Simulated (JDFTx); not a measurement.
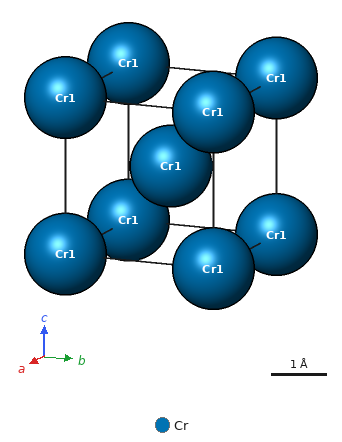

Figure 1. The starting structure (spheres-only view of the cell 2 times as large as that of the calculation, set on its symmetry axes, seen slightly off an axis; atoms are numbered from 1 in the order of the input).

## Run report: Cr, geometry relaxation (part 1 of 2)

System: Cr (Im-3m, 1 atom in the cell).
Method: Kohn-Sham DFT of a periodic cell, PBE with D3, PseudoDojo-SR-PBE-0.5-standard, spin-polarised (JDFTx 1.7.0 (patched build)).

The structure derives from a Materials Project entry.

**Input file**
```
include Cr.lattice
coords-type Lattice
include Cr.ionpos

ion-species pseudo/Cr.upf
elec-cutoff 47
elec-ex-corr gga-PBE
van-der-waals D3
kpoint-folding 12 12 12
elec-smearing Fermi 0.0018374661
elec-n-bands 14
spintype z-spin
initial-magnetic-moments Cr 3
elec-initial-magnetization 3 no
electronic-SCF nIterations 100 energyDiffThreshold 1e-09
electronic-minimize nIterations 30 energyDiffThreshold 1e-7
forces-output-coords Cartesian
lattice-minimize nIterations 40 energyDiffThreshold 1e-6

dump-name run.$VAR
dump End Ecomponents EigStats BandEigs Kpoints Forces Stress ElecDensity Dtot
```

**File Cr.lattice**
```
lattice \
   -2.8052033365     2.8052033365     2.8052033365 \
    2.8052033365    -2.8052033365     2.8052033365 \
    2.8052033365     2.8052033365    -2.8052033365
```

**File Cr.ionpos**
```
ion Cr     0.0000000000     0.0000000000     0.0000000000 1
```

Command:
```bash
jdftx -c 1 -i Cr.in -o Cr.out
```

**Log**
```
*************** JDFTx 1.7.0 (patched build) ***************

Input parsed successfully to the following command list (including defaults):

basis kpoint-dependent
coords-type Lattice
core-overlap-check vector
coulomb-interaction Periodic
davidson-band-ratio 1.1
dump End Forces ElecDensity Dtot BandEigs EigStats Ecomponents Stress Kpoints
dump-name run.$VAR
elec-cutoff 47
elec-eigen-algo Davidson
elec-ex-corr gga-PBE
elec-initial-magnetization 3.000000 no
elec-n-bands 14 1
elec-smearing Fermi 0.00183747
electronic-minimize  \
	dirUpdateScheme      FletcherReeves \
	linminMethod         DirUpdateRecommended \
	nIterations          30 \
	history              15 \
	knormThreshold       0 \
	maxThreshold         no \
	energyDiffThreshold  1e-07 \
	nEnergyDiff          2 \
	convergeAll          no \
	alphaTstart          1 \
	alphaTmin            1e-10 \
	updateTestStepSize   yes \
	alphaTreduceFactor   0.1 \
	alphaTincreaseFactor 3 \
	nAlphaAdjustMax      3 \
	wolfeEnergy          0.0001 \
	wolfeGradient        0.9 \
	abortOnFailedStep    no \
	fdTest               no
electronic-scf  \
	nIterations	100 \
	energyDiffThreshold	1e-09 \
	residualThreshold	1e-07 \
	mixFraction	0.5 \
	qMetric	0.8 \
	history	10 \
	nEigSteps	2 \
	eigDiffThreshold	1e-08 \
	mixedVariable	Density \
	qKerker	0.8 \
	qKappa	-1 \
	verbose	no \
	mixFractionMag	1.5
exchange-regularization WignerSeitzTruncated
fluid None
fluid-ex-corr lda-TF lda-PZ
fluid-gummel-loop 10 1.000000e-05
fluid-minimize  \
	dirUpdateScheme      PolakRibiere \
	linminMethod         DirUpdateRecommended \
	nIterations          100 \
	history              15 \
	knormThreshold       0 \
	maxThreshold         no \
	energyDiffThreshold  0 \
	nEnergyDiff          2 \
	convergeAll          no \
	alphaTstart          1 \
	alphaTmin            1e-10 \
	updateTestStepSize   yes \
	alphaTreduceFactor   0.1 \
	alphaTincreaseFactor 3 \
	nAlphaAdjustMax      3 \
	wolfeEnergy          0.0001 \
	wolfeGradient        0.9 \
	abortOnFailedStep    no \
	fdTest               no
fluid-solvent H2O 55.338 ScalarEOS \
	epsBulk 78.4 \
	pMol 0.92466 \
	epsInf 1.77 \
	Pvap 1.06736e-10 \
	sigmaBulk 4.62e-05 \
	Rvdw 2.61727 \
	Res 1.42 \
	tauNuc 343133 \
	poleEl 15 7 1
forces-output-coords Cartesian
initial-magnetic-moments  \
	Cr 3
ion Cr   0.000000000000000   0.000000000000000   0.000000000000000 1
ion-species pseudo/Cr.upf
ion-width 0
ionic-minimize  \
	dirUpdateScheme      L-BFGS \
	linminMethod         DirUpdateRecommended \
	nIterations          0 \
	history              15 \
	knormThreshold       0.0001 \
	maxThreshold         no \
	energyDiffThreshold  1e-06 \
	nEnergyDiff          2 \
	convergeAll          no \
	alphaTstart          1 \
	alphaTmin            1e-10 \
	updateTestStepSize   yes \
	alphaTreduceFactor   0.1 \
	alphaTincreaseFactor 3 \
	nAlphaAdjustMax      3 \
	wolfeEnergy          0.0001 \
	wolfeGradient        0.9 \
	abortOnFailedStep    no \
	fdTest               no
kpoint   0.000000000000   0.000000000000   0.000000000000  1.00000000000000
kpoint-folding 12 12 12
latt-move-scale 1 1 1
latt-scale 1 1 1
lattice  \
	  -2.805203336500000    2.805203336500000    2.805203336500000  \
	   2.805203336500000   -2.805203336500000    2.805203336500000  \
	   2.805203336500000    2.805203336500000   -2.805203336500000
lattice-minimize  \
	dirUpdateScheme      L-BFGS \
	linminMethod         DirUpdateRecommended \
	nIterations          40 \
	history              15 \
	knormThreshold       0 \
	maxThreshold         no \
	energyDiffThreshold  1e-06 \
	nEnergyDiff          2 \
	convergeAll          no \
	alphaTstart          1 \
	alphaTmin            1e-10 \
	updateTestStepSize   yes \
	alphaTreduceFactor   0.1 \
	alphaTincreaseFactor 3 \
	nAlphaAdjustMax      3 \
	wolfeEnergy          0.0001 \
	wolfeGradient        0.9 \
	abortOnFailedStep    no \
	fdTest               no
lcao-params -1 1e-06 0.00183747
pcm-variant GLSSA13
perturb-minimize  \
	nIterations            0 \
	algorithm              MINRES \
	residualTol            0.0001 \
	residualDiffThreshold  0.0001 \
	CGBypass               no \
	recomputeResidual      no
spintype z-spin
subspace-rotation-factor 1 yes
symmetries automatic
symmetry-threshold 0.0001
van-der-waals D3

---------- Setting up symmetries ----------

Found 48 point-group symmetries of the bravais lattice
Found 48 space-group symmetries with basis
Applied RMS atom displacement 0 bohrs to make symmetries exact.

---------- Initializing the Grid ----------
R =
[      -2.8052       2.8052       2.8052  ]
[       2.8052      -2.8052       2.8052  ]
[       2.8052       2.8052      -2.8052  ]
unit cell volume = 88.2984
G =
[ -9.41575e-18    1.11992    1.11992  ]
[    1.11992 -9.41575e-18    1.11992  ]
[    1.11992    1.11992 -9.41575e-18  ]
Minimum fftbox size, Smin = [  32  32  32  ]
Chosen fftbox size, S = [  32  32  32  ]

---------- Exchange Correlation functional ----------
Initalized PBE GGA exchange.
Initalized PBE GGA correlation.

---------- Setting up pseudopotentials ----------
Width of ionic core gaussian charges (only for fluid interactions / plotting) set to 0

Reading pseudopotential file 'pseudo/Cr.upf':
  'Cr' pseudopotential, 'PBE' functional
  Generated using ONCVPSP code by D. R. Hamann
  14 valence electrons, 4 orbitals, 6 projectors, 1001 radial grid points, with lMax = 2
    3S    l: 0   occupation:  2.0   eigenvalue: -2.719139
    3P    l: 1   occupation:  6.0   eigenvalue: -1.670009
    3D    l: 2   occupation:  5.0   eigenvalue: -0.107060
    4S    l: 0   occupation:  1.0   eigenvalue: -0.147267
  Core radius for overlap checks: 1.64 bohrs.

Initialized 1 species with 1 total atoms.

Folded 1 k-points by 12x12x12 to 1728 k-points.

---------- Setting up k-points, bands, fillings ----------
Reduced to 72 k-points under symmetry.
Computing the number of bands and number of electrons
Calculating initial fillings.
nElectrons:  14.000000   nBands: 14   nStates: 144

----- Setting up reduced wavefunction bases (one per k-point) -----
average nbasis = 1358.847 , ideal nbasis = 1358.920

Initializing DFT-D3 calculator:
	Parameters set for gga-PBE functional
	s6:  1.000  s_r6:  1.217
	s8:  0.722  s_r8:  1.000
	Per-atom parameters loaded for:
	Cr:  sqrtQ[a0]:  5.546  Rcov[a0]:  2.079  CN: [ 0.00 1.83 10.62 ]

---------- Setting up ewald sum ----------
Optimum gaussian width for ewald sums = 1.751508 bohr.
Real space sum over 2197 unit cells with max indices [  6  6  6  ]
Reciprocal space sum over 2197 terms with max indices [  6  6  6  ]

Computing DFT-D3 correction:
# coordination-number Cr 10.119
# diagonal-C6 Cr 153.34
EvdW_6 =   -0.005623
EvdW_8 =   -0.007377

---------- Allocating electronic variables ----------
Initializing wave functions:  linear combination of atomic orbitals
Note: number of bands (14) exceeds available atomic orbitals (10)
Cr (M=3) pseudo-atom majority spin occupations:   s ( 1 1 )  p ( 3 )  d ( 3.5 )
Cr (M=3) pseudo-atom minority spin occupations:   s ( 1 1 )  p ( 3 )  d ( 0.5 )
	FillingsUpdate:  mu: +0.463093779  nElectrons: 14.000000  magneticMoment: [ Abs: 0.94409  Tot: +0.92807 ]
LCAOMinimize: Iter:   0  F: -86.2611549056247213  |grad|_K:  4.513e-03  alpha:  1.000e+00
	FillingsUpdate:  mu: +0.610432179  nElectrons: 14.000000  magneticMoment: [ Abs: 1.10436  Tot: +1.10435 ]
LCAOMinimize: Iter:   1  F: -86.3989944205027882  |grad|_K:  7.665e-04  alpha:  3.920e-01  linmin: -3.534e-02  cgtest:  3.868e-01
LCAOMinimize: Encountered beta<0, resetting CG.
[... 13 lines of inner loops ...]
LCAOMinimize: Iter:   7  F: -86.4130069750054872  |grad|_K:  5.833e-07  alpha:  1.163e+00  linmin: -1.342e-03  cgtest:  1.305e-01
	FillingsUpdate:  mu: +0.620920762  nElectrons: 14.000000  magneticMoment: [ Abs: 0.00543  Tot: +0.00543 ]
LCAOMinimize: Iter:   8  F: -86.4130069776738310  |grad|_K:  2.342e-07  alpha:  5.551e-01  linmin:  1.094e-05  cgtest: -5.379e-03
LCAOMinimize: Converged (|Delta F|<1.000000e-06 for 2 iters).

--------- Lattice Minimization ---------

Computing DFT-D3 correction:
# coordination-number Cr 10.119
# diagonal-C6 Cr 153.34
EvdW_6 =   -0.005623
EvdW_8 =   -0.007377

-------- Electronic minimization -----------
Will mix electronic density at each iteration.
	FillingsUpdate:  mu: +0.620920762  nElectrons: 14.000000  magneticMoment: [ Abs: 0.00543  Tot: +0.00543 ]
	FillingsUpdate:  mu: +0.618366954  nElectrons: 14.000000  magneticMoment: [ Abs: 0.00543  Tot: +0.00543 ]
SCF: Cycle:  0   F: -86.421862366842234   dF: -8.855e-03   |Residual|: 4.517e-02   |deigs|: 5.099e-01
	FillingsUpdate:  mu: +0.624379362  nElectrons: 14.000000  magneticMoment: [ Abs: 0.00106  Tot: +0.00083 ]
SCF: Cycle:  1   F: -86.422705064453879   dF: -8.427e-04   |Residual|: 1.524e-02   |deigs|: 1.593e-02
	FillingsUpdate:  mu: +0.622423232  nElectrons: 14.000000  magneticMoment: [ Abs: 0.00025  Tot: +0.00008 ]
SCF: Cycle:  2   F: -86.422777361682037   dF: -7.230e-05   |Residual|: 7.558e-03   |deigs|: 3.895e-03
	FillingsUpdate:  mu: +0.622458840  nElectrons: 14.000000  magneticMoment: [ Abs: 0.00020  Tot: -0.00017 ]
SCF: Cycle:  3   F: -86.422782657005484   dF: -5.295e-06   |Residual|: 8.216e-04   |deigs|: 1.354e-03
	FillingsUpdate:  mu: +0.622320704  nElectrons: 14.000000  magneticMoment: [ Abs: 0.00017  Tot: +0.00016 ]
SCF: Cycle:  4   F: -86.422782768886549   dF: -1.119e-07   |Residual|: 6.296e-04   |deigs|: 8.223e-04
	FillingsUpdate:  mu: +0.622393083  nElectrons: 14.000000  magneticMoment: [ Abs: 0.00003  Tot: +0.00001 ]
SCF: Cycle:  5   F: -86.422783021462763   dF: -2.526e-07   |Residual|: 3.803e-05   |deigs|: 5.005e-04
	FillingsUpdate:  mu: +0.622390850  nElectrons: 14.000000  magneticMoment: [ Abs: 0.00001  Tot: -0.00001 ]
SCF: Cycle:  6   F: -86.422783026641412   dF: -5.179e-09   |Residual|: 3.449e-05   |deigs|: 2.866e-04
	FillingsUpdate:  mu: +0.622388470  nElectrons: 14.000000  magneticMoment: [ Abs: 0.00001  Tot: -0.00000 ]
SCF: Cycle:  7   F: -86.422783027522470   dF: -8.811e-10   |Residual|: 6.635e-06   |deigs|: 1.651e-04
	FillingsUpdate:  mu: +0.622387867  nElectrons: 14.000000  magneticMoment: [ Abs: 0.00000  Tot: +0.00000 ]
SCF: Cycle:  8   F: -86.422783027666341   dF: -1.439e-10   |Residual|: 2.047e-06   |deigs|: 1.170e-04
SCF: Converged (|Delta E|<1.000000e-09 for 2 iters).

Setting wave functions to eigenvectors of Hamiltonian

Computing DFT-D3 correction:
# coordination-number Cr 10.119
# diagonal-C6 Cr 153.34
EvdW_6 =   -0.005623
EvdW_8 =   -0.007377
# Lattice vectors:
R =
[      -2.8052       2.8052       2.8052  ]
[       2.8052      -2.8052       2.8052  ]
[       2.8052       2.8052      -2.8052  ]
unit cell volume = 88.2984

# Strain tensor in Cartesian coordinates:
[            0            0            0  ]
[            0            0            0  ]
[            0            0            0  ]

# Stress tensor in Cartesian coordinates [Eh/a0^3]:
[   0.00104168            0            0  ]
[            0   0.00104168            0  ]
[            0            0   0.00104168  ]

# Ionic positions in lattice coordinates:
ion Cr   0.000000000000000   0.000000000000000   0.000000000000000 1

# Forces in Cartesian coordinates:
force Cr  -0.000000000000000   0.000000000000000  -0.000000000000000 1

# Energy components:
   Eewald =      -63.5684539176450514
       EH =       19.1019909244483124
     Eloc =      -63.3425817991711497
      Enl =       -6.3076869497522745
     EvdW =       -0.0130000299151113
      Exc =      -13.1266254644115961
 Exc_core =        2.5872373533378599
       KE =       38.2465700161302991
-------------------------------------
     Etot =      -86.4225498669787271
       TS =        0.0002331606876133
-------------------------------------
        F =      -86.4227830276663411

LatticeMinimize: Iter:   0  F: -86.422783027666341  |grad|_K:  3.578e-02

#--- Lowdin population analysis ---
# oxidation-state Cr +0.101
# magnetic-moments Cr +0.000

Computing DFT-D3 correction:
# coordination-number Cr 10.293
# diagonal-C6 Cr 153.34
EvdW_6 =   -0.005694
EvdW_8 =   -0.007553

-------- Electronic minimization -----------
Will mix electronic density at each iteration.
	FillingsUpdate:  mu: +0.622387867  nElectrons: 14.000000  magneticMoment: [ Abs: 0.00000  Tot: +0.00000 ]
	FillingsUpdate:  mu: +0.633370304  nElectrons: 14.000000  magneticMoment: [ Abs: 0.00000  Tot: +0.00000 ]
SCF: Cycle:  0   F: -86.424011688264756   dF: -1.931e-04   |Residual|: 3.014e-03   |deigs|: 3.584e-04
	FillingsUpdate:  mu: +0.632850790  nElectrons: 14.000000  magneticMoment: [ Abs: 0.00001  Tot: -0.00000 ]
SCF: Cycle:  1   F: -86.424017488039524   dF: -5.800e-06   |Residual|: 9.100e-04   |deigs|: 7.072e-04
	FillingsUpdate:  mu: +0.632991248  nElectrons: 14.000000  magneticMoment: [ Abs: 0.00000  Tot: +0.00000 ]
SCF: Cycle:  2   F: -86.424018064207445   dF: -5.762e-07   |Residual|: 3.419e-04   |deigs|: 1.749e-04
	FillingsUpdate:  mu: +0.633002125  nElectrons: 14.000000  magneticMoment: [ Abs: 0.00000  Tot: -0.00000 ]
SCF: Cycle:  3   F: -86.424018076874617   dF: -1.267e-08   |Residual|: 4.573e-05   |deigs|: 1.760e-05
	FillingsUpdate:  mu: +0.632999623  nElectrons: 14.000000  magneticMoment: [ Abs: 0.00000  Tot: +0.00000 ]
SCF: Cycle:  4   F: -86.424018078409247   dF: -1.535e-09   |Residual|: 1.028e-05   |deigs|: 1.363e-05
	FillingsUpdate:  mu: +0.633000746  nElectrons: 14.000000  magneticMoment: [ Abs: 0.00000  Tot: +0.00000 ]
SCF: Cycle:  5   F: -86.424018078651827   dF: -2.426e-10   |Residual|: 4.853e-06   |deigs|: 1.190e-05
	FillingsUpdate:  mu: +0.633001229  nElectrons: 14.000000  magneticMoment: [ Abs: 0.00000  Tot: +0.00000 ]
SCF: Cycle:  6   F: -86.424018078695084   dF: -4.326e-11   |Residual|: 2.004e-06   |deigs|: 1.259e-05
SCF: Converged (|Delta E|<1.000000e-09 for 2 iters).

Setting wave functions to eigenvectors of Hamiltonian

Computing DFT-D3 correction:
# coordination-number Cr 10.293
# diagonal-C6 Cr 153.34
EvdW_6 =   -0.005694
EvdW_8 =   -0.007553
LatticeMinimize: 	Wolfe criterion not satisfied: alpha: 1  (E-E0)/|gdotd0|: -0.964912  gdotd/gdotd0: 0.924679 (taking cubic step)

Computing DFT-D3 correction:
# coordination-number Cr 10.636
# diagonal-C6 Cr 153.34
EvdW_6 =   -0.005836
EvdW_8 =   -0.007917

-------- Electronic minimization -----------
Will mix electronic density at each iteration.
	FillingsUpdate:  mu: +0.633001229  nElectrons: 14.000000  magneticMoment: [ Abs: 0.00000  Tot: -0.00000 ]
	FillingsUpdate:  mu: +0.655434408  nElectrons: 14.000000  magneticMoment: [ Abs: 0.00000  Tot: -0.00000 ]
SCF: Cycle:  0   F: -86.426169421700109   dF: -7.822e-04   |Residual|: 5.955e-03   |deigs|: 1.101e-03
	FillingsUpdate:  mu: +0.654457187  nElectrons: 14.000000  magneticMoment: [ Abs: 0.00000  Tot: +0.00000 ]
SCF: Cycle:  1   F: -86.426190495319162   dF: -2.107e-05   |Residual|: 1.722e-03   |deigs|: 1.333e-03
	FillingsUpdate:  mu: +0.654714010  nElectrons: 14.000000  magneticMoment: [ Abs: 0.00000  Tot: +0.00000 ]
SCF: Cycle:  2   F: -86.426192351180646   dF: -1.856e-06   |Residual|: 6.845e-04   |deigs|: 3.170e-04
	FillingsUpdate:  mu: +0.654729295  nElectrons: 14.000000  magneticMoment: [ Abs: 0.00000  Tot: -0.00000 ]
SCF: Cycle:  3   F: -86.426192402990281   dF: -5.181e-08   |Residual|: 9.087e-05   |deigs|: 1.478e-05
	FillingsUpdate:  mu: +0.654730698  nElectrons: 14.000000  magneticMoment: [ Abs: 0.00000  Tot: -0.00000 ]
SCF: Cycle:  4   F: -86.426192408304900   dF: -5.315e-09   |Residual|: 1.577e-05   |deigs|: 6.130e-06
	FillingsUpdate:  mu: +0.654729784  nElectrons: 14.000000  magneticMoment: [ Abs: 0.00000  Tot: +0.00000 ]
SCF: Cycle:  5   F: -86.426192409104786   dF: -7.999e-10   |Residual|: 1.167e-05   |deigs|: 6.060e-06
	FillingsUpdate:  mu: +0.654730934  nElectrons: 14.000000  magneticMoment: [ Abs: 0.00000  Tot: -0.00000 ]
SCF: Cycle:  6   F: -86.426192409286372   dF: -1.816e-10   |Residual|: 1.007e-05   |deigs|: 6.810e-06
SCF: Converged (|Delta E|<1.000000e-09 for 2 iters).

Setting wave functions to eigenvectors of Hamiltonian

Computing DFT-D3 correction:
# coordination-number Cr 10.636
# diagonal-C6 Cr 153.34
EvdW_6 =   -0.005836
EvdW_8 =   -0.007917
# Lattice vectors:
R =
[     -2.76629      2.76629      2.76629  ]
[      2.76629     -2.76629      2.76629  ]
[      2.76629      2.76629     -2.76629  ]
unit cell volume = 84.6744

# Strain tensor in Cartesian coordinates:
[   -0.0138728            0            0  ]
[            0   -0.0138728            0  ]
[            0            0   -0.0138728  ]

# Stress tensor in Cartesian coordinates [Eh/a0^3]:
[   0.00082965            0            0  ]
[            0   0.00082965            0  ]
[            0            0   0.00082965  ]

# Ionic positions in lattice coordinates:
ion Cr   0.000000000000000   0.000000000000000   0.000000000000000 1

# Forces in Cartesian coordinates:
force Cr   0.000000000000000   0.000000000000000   0.000000000000000 1

# Energy components:
   Eewald =      -64.4627305100701022
       EH =       18.6487338272165140
     Eloc =      -62.0216584393088297
      Enl =       -6.2967313151633677
     EvdW =       -0.0137533130375164
      Exc =      -13.1444888717508732
 Exc_core =        2.5872363738888824
       KE =       38.2774132706571848
-------------------------------------
     Etot =      -86.4259789775681213
       TS =        0.0002134317182521
-------------------------------------
        F =      -86.4261924092863723

LatticeMinimize: Iter:   1  F: -86.426192409286372  |grad|_K:  2.732e-02  alpha:  3.000e+00  linmin: -1.000e+00

#--- Lowdin population analysis ---
# oxidation-state Cr +0.097
# magnetic-moments Cr +0.000

Computing DFT-D3 correction:
# coordination-number Cr 12.098
# diagonal-C6 Cr 153.34
EvdW_6 =   -0.006513
EvdW_8 =   -0.009791
```
